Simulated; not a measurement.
## LaHg2: a changed input and its effect

System: LaHg2 (P6/mmm, 3 atoms in the cell).
Method of run 1: DFT PBE, scalar-relativistic, plane waves, PAW, no spin polarisation.

The structure derives from an entry of the Crystallography Open Database. Text and figures count atoms from 1; the logs count them from 0 in places.

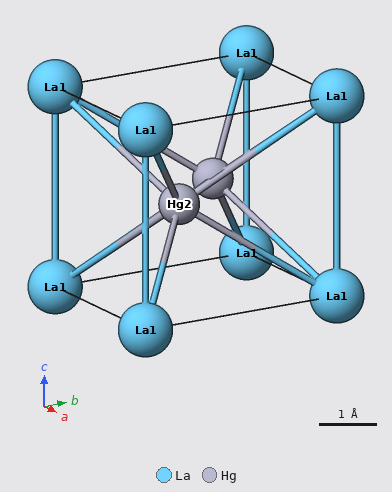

**Figure 1.** The structure as given in the input (ball-and-stick view of the cell of the calculation, set on other vectors, seen slightly off an axis; atoms are numbered from 1 in the order of the input).

**Input file, run 1**
```yaml
crystal:
  lattice:
    - [5.0975928212, 0.0, 0.0]
    - [-2.5487964106, 5.6891591856, 0.0]
    - [0.0, 2.263505448, 2.7845979778]
  atoms:
    - { symbol: La, position: [0.0, 0.0, 0.0] }
    - { symbol: Hg, position: [0.6666666667, 0.3333333333, 0.1666774189] }
    - { symbol: Hg, position: [0.3333333333, 0.6666666667, 0.8333225811] }
basis:
  ecutwfc: 420
kpoints:
  mp_grid: { grid: [8, 6, 12] }
hamiltonian:
  xc: pbe
scf:
  occupations: { method: gaussian, width: 0.1 }
output:
  forces: true
  stress: true
  eigenvalues: true
```

Launched with:
```bash
dft run input.yaml --threads 4 --pin off --max-ram 10240MiB --backend cpu --events-out ev --progress --plain --runs-dir out
```

Hardware: 4 threads of Arm Neoverse V1, 24 GiB of memory available, shared host.

**Output, shortened to warnings, some set-up lines, iterations and results (run 1)**
```
Warning: at least one further symmetry operation maps every atom of the structure, as the run holds it, onto an atom to within 2.15e-5 (fractional), and is not used: no operation is sought that the atoms, as the run holds them, miss by more than 2.00e-5, twice crystal.symmetry.tolerance (1.0e-5). The run uses 12 unitary operations. The run imposes no operation that its atoms and lattice do not …
Warning: crystal.symmetry: narrowed to the stabiliser of the k-point mesh — unitary ops 12 → 2; excluded 10 operations that carry a point of the 8×6×12 mesh (shift [0, 0, 0]) off the mesh (the run samples exactly the mesh kpoints.mp_grid names, as under crystal.symmetry.detect: false, and its converged state has the mesh's symmetry, not the crystal's; ε∞, the Born charges and the force constants …
Basis set: ecut = 420 eV, 1577 PW (Γ), exchange–correlation on 72×90×48 points (8 copies of the dense FFT grid, shifted against one another)
Symmetry: 2 space group operations
k-points: 292 of 576
Initial density: superposition of atomic densities (neutral atoms: chi_scale 0, normalization atom), corrected by the library's trained network
[...]
SCF iter   1: F=—  HF=-33878.512966 eV  |F-HF|=—  |Δ(HF+E_count)|=         —  Δρ=2.78e-3  dr2=1.36e-2  ethr=1.77e-3  ⟨swp⟩=4.7  Hψ=29977  notcnv=0
SCF iter   2: F=—  HF=-33878.511976 eV  |F-HF|=—  |Δ(HF+E_count)|=   9.90e-4  Δρ=1.68e-3  dr2=5.62e-3  ethr=2.67e-5  ⟨swp⟩=2.3  Hψ=19062  notcnv=0  defer=18
SCF iter   3: F=—  HF=-33878.510648 eV  |F-HF|=—  |Δ(HF+E_count)|=   1.33e-3  Δρ=2.92e-4  dr2=1.40e-4  ethr=1.10e-5  ⟨swp⟩=2.0  Hψ=10770  notcnv=0  defer=18
SCF iter   4: F=—  HF=-33878.510619 eV  |F-HF|=—  |Δ(HF+E_count)|=   2.92e-5  Δρ=1.12e-4  dr2=1.46e-5  ethr=2.74e-7  ⟨swp⟩=2.1  Hψ=16007  notcnv=0  defer=19
SCF iter   5: F=—  HF=-33878.510625 eV  |F-HF|=—  |Δ(HF+E_count)|=   6.31e-6  Δρ=3.86e-5  dr2=1.11e-6  ethr=2.85e-8  ⟨swp⟩=2.2  Hψ=13948  notcnv=0  defer=32
SCF iter   6: F=-33878.510625 eV  HF=-33878.510625 eV  |F-HF|=8.46e-9  |Δ(HF+E_count)|=   2.15e-8  Δρ=8.93e-6  dr2=8.92e-8  ethr=1.96e-10  ⟨swp⟩=7.4  Hψ=47361  notcnv=0
SCF 1 converged in 6 iterations: F = -33878.510625 eV  dr2 = 8.92e-8
SCF converged after 6 iterations
Free energy (F): -33878.510625 eV
Harris-Foulkes:  -33878.510625 eV  (|F-HF|=8.46e-9)
Internal energy: -33878.500581 eV  (E = F + TS)
E sigma→0 (E₀):  -33878.505603 eV
Entropy (-TS):   -0.010044 eV (-3.348 meV/atom)
Fermi energy:    14.169219 eV
--- Per-component energies (eV) ---
  E_band       = -836.985768
  E_kinetic    = 1398.961051
  E_local      = -6135.291682  (includes V_loc(G=0)·N_el)
  E_nonlocal   = 236.369917
  E_hartree    = 2640.350191
  E_xc         = -581.832813
  E_vxc        = -674.457327  (∫ρ·V_xc dr)
  E_paw        = -25303.059588  (= ΣΔE_a)
  E_vpaw       = -943.276467  (= ΣTr[D̂ρ^β])
  E_aug_tail   = 0.001889  (compensation charges beyond the density's cutoff)
  E_ewald      = -6133.999546
  E_smearing   = -0.010044  (= −TS)
  E_closure    = -0.000000  (closes the sum)
  Σ components = -33878.510625   (vs F -33878.510625, Δ=0.00e0)
--- Forces (eV/Å), atoms counted from 1 ---
  atom   1  La     0.00000000     0.00000000     0.00000000
  atom   2  Hg     0.00210741     0.00282324    -0.00236466
  atom   3  Hg    -0.00210741    -0.00282324     0.00236466
  max |Σ_I F_I| component: 0.00e0 eV/Å
--- Stress (GPa, compression-positive) ---
       -0.051181       0.009391      -0.007627
        0.009391       0.010508      -0.002707
       -0.007626      -0.002707       0.009387
  P = ⅓ Tr σ = -0.0104 GPa (-0.104 kbar)
```

The input of run 2 differs as follows (lines with − go, lines with + come):
```diff
+  ecutrho_ratio: 4
+magnetization:
+  spin_polarized: true
```

Predict how the results change.

The energy is the same within 0.01 meV per atom. With spin allowed, the absolute moment of the cell comes to 0.00 μB. No starting moments were typed, and not all magnetic orders were tried. The SCF takes 15 iterations against 6. On the same kind of shared host run 2 took about 3.1 times as long. The two runs start from different initial densities, which also moves the count.

**Output, shortened to warnings, some set-up lines, iterations and results (run 2)**
```
Warning: at least one further symmetry operation maps every atom of the structure, as the run holds it, onto an atom to within 2.15e-5 (fractional), and is not used: no operation is sought that the atoms, as the run holds them, miss by more than 2.00e-5, twice crystal.symmetry.tolerance (1.0e-5). The run uses 12 unitary operations. The run imposes no operation that its atoms and lattice do not …
Warning: crystal.symmetry: narrowed to the stabiliser of the k-point mesh — unitary ops 12 → 2; excluded 10 operations that carry a point of the 8×6×12 mesh (shift [0, 0, 0]) off the mesh (the run samples exactly the mesh kpoints.mp_grid names, as under crystal.symmetry.detect: false, and its converged state has the mesh's symmetry, not the crystal's; ε∞, the Born charges and the force constants …
Basis set: ecut = 420 eV, 1577 PW (Γ), exchange–correlation on 72×90×48 points (8 copies of the dense FFT grid, shifted against one another)
Symmetry: 2 space group operations
k-points: 292 of 576
Initial density: superposition of atomic densities (chi_scale 0.1, normalization cell, long waves kept (reshape's long-wave potential 0.00 eV rms))
[...]
SCF iter   1: F=—  HF=-33883.702889 eV  |F-HF|=—  |Δ(HF+E_count)|=         —  Δρ=7.68e-2 (↑7.68e-2 ↓7.68e-2)  dr2=4.31e1  dr2_m=0.00e0  M=0.000 μB ∫|m|=0.000 μB  β_m=0.30  …
SCF iter   2: F=—  HF=-33879.975052 eV  |F-HF|=—  |Δ(HF+E_count)|=    3.73e0  Δρ=2.81e-2 (↑2.81e-2 ↓2.81e-2)  dr2=5.13e0  dr2_m=0.00e0  M=0.000 μB ∫|m|=0.000 μB  β_m=0.32  …
SCF iter   3: F=—  HF=-33879.165182 eV  |F-HF|=—  |Δ(HF+E_count)|=   8.10e-1  Δρ=1.79e-2 (↑1.79e-2 ↓1.79e-2)  dr2=2.20e0  dr2_m=0.00e0  M=0.000 μB ∫|m|=0.000 μB  β_m=0.52  …
SCF iter   4: F=—  HF=-33876.427604 eV  |F-HF|=—  |Δ(HF+E_count)|=    2.74e0  Δρ=3.59e-2 (↑3.59e-2 ↓2.03e-2)  dr2=1.30e0  dr2_m=5.00e-1  M=3.104 μB ∫|m|=3.104 μB  …
SCF iter   5: F=—  HF=-33878.173122 eV  |F-HF|=—  |Δ(HF+E_count)|=         —  Δρ=2.08e-2 (↑1.99e-2 ↓2.08e-2)  dr2=1.22e-1  dr2_m=2.90e-1  M=1.025 μB ∫|m|=1.095 μB  β_m=0.52  …
[... 6 lines ...]
SCF iter  12: F=—  HF=-33878.510629 eV  |F-HF|=—  |Δ(HF+E_count)|=         —  Δρ=1.09e-4 (↑1.09e-4 ↓1.09e-4)  dr2=5.37e-5  dr2_m=0.00e0  M=0.000 μB ∫|m|=0.000 μB  β_m=0.99  …
SCF iter  13: F=—  HF=-33878.510625 eV  |F-HF|=—  |Δ(HF+E_count)|=   4.43e-6  Δρ=3.40e-5 (↑3.40e-5 ↓3.40e-5)  dr2=4.04e-6  dr2_m=0.00e0  M=0.000 μB ∫|m|=0.000 μB  β_m=1.00  …
SCF iter  14: F=—  HF=-33878.510625 eV  |F-HF|=—  |Δ(HF+E_count)|=   1.41e-7  Δρ=9.09e-6 (↑9.09e-6 ↓9.09e-6)  dr2=4.52e-7  dr2_m=0.00e0  M=0.000 μB ∫|m|=0.000 μB  β_m=0.97  …
SCF iter  15: F=-33878.510625 eV  HF=-33878.510625 eV  |F-HF|=3.44e-9  |Δ(HF+E_count)|=   4.31e-9  Δρ=2.23e-6 (↑2.23e-6 ↓2.23e-6)  dr2=1.56e-8  dr2_m=0.00e0  M=0.000 μB …
SCF 1 converged in 15 iterations: F = -33878.510625 eV  dr2 = 1.56e-8
SCF converged after 15 iterations
Magnetization: 0.0000 μB (25.5000 up, 25.5000 down)
Absolute magnetization: 0.0000 μB (∫|ρ↑−ρ↓|)
Spin contamination: 0.0000 ħ² per cell (⟨S²⟩ above its minimum at these occupations)
Per-site moments (μB) at R_I (Å): [(0.0, 1.4218414724744455), (0.0, 1.2140273427746135), (0.0, 1.2140273427746135)]
Free energy (F): -33878.510625 eV
Harris-Foulkes:  -33878.510625 eV  (|F-HF|=3.44e-9)
Internal energy: -33878.500581 eV  (E = F + TS)
E sigma→0 (E₀):  -33878.505603 eV
Entropy (-TS):   -0.010044 eV (-3.348 meV/atom)
Fermi energy:    14.169216 eV
--- Per-component energies (eV) ---
  E_band       = -836.988132
  E_kinetic    = 1398.961404
  E_local      = -6135.294691  (includes V_loc(G=0)·N_el)
  E_nonlocal   = 236.369116
  E_hartree    = 2640.353533
  E_xc         = -581.832976
  E_vxc        = -674.457551  (∫ρ·V_xc dr)
  E_paw        = -25303.059309  (= ΣΔE_a)
  E_vpaw       = -943.277295  (= ΣTr[D̂ρ^β])
  E_aug_tail   = 0.001889  (compensation charges beyond the density's cutoff)
  E_ewald      = -6133.999546
  E_smearing   = -0.010044  (= −TS)
  E_closure    = -0.000000  (closes the sum)
  Σ components = -33878.510625   (vs F -33878.510625, Δ=0.00e0)
--- Forces (eV/Å), atoms counted from 1 ---
  atom   1  La     0.00000000     0.00000000     0.00000000
  atom   2  Hg     0.00213648     0.00283381    -0.00236842
  atom   3  Hg    -0.00213648    -0.00283381     0.00236842
  max |Σ_I F_I| component: 0.00e0 eV/Å
--- Stress (GPa, compression-positive) ---
       -0.051036       0.009343      -0.007588
        0.009343       0.010761      -0.002687
       -0.007588      -0.002687       0.009648
  P = ⅓ Tr σ = -0.0102 GPa (-0.102 kbar)
```

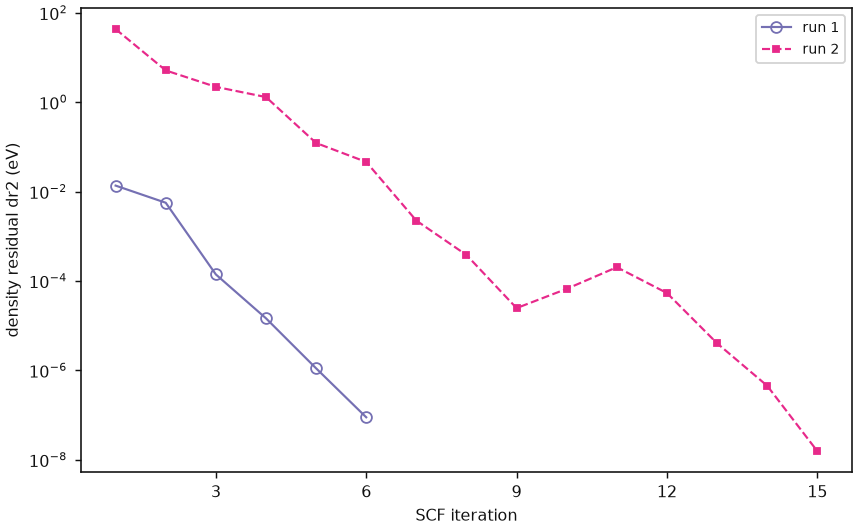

**Figure 2.** Convergence of the two runs: density residual dr2 against the SCF iteration. Run 1 takes 6 iterations in all, and run 2 takes 15.

**The two runs side by side**

```csv
quantity,run 1,run 2
outcome,converged,converged
free energy per atom (eV),−11292.8369,−11292.8369
"energy per atom, smearing taken to zero (eV)",−11292.8352,−11292.8352
gap on the mesh (eV),0.00,0.00
pressure (GPa),−0.01,−0.01
largest force (eV/Å),0.004,0.004
SCF iterations,6,15
irreducible k-points,292,292
plane waves at Γ,1577,1577
net moment of the cell (μB),–,0.00
absolute moment of the cell (μB),–,0.00
wall time (shared host),8.9 s,27 s
```

For both runs: Spin–orbit coupling is left out, which matters for Hg. For run 1: Warnings: the k-point mesh lowers the symmetry that the run can use. For run 2: Warnings: spin is on but no starting moments are given; no lower state was ruled out; the k-point mesh lowers the symmetry that the run can use.
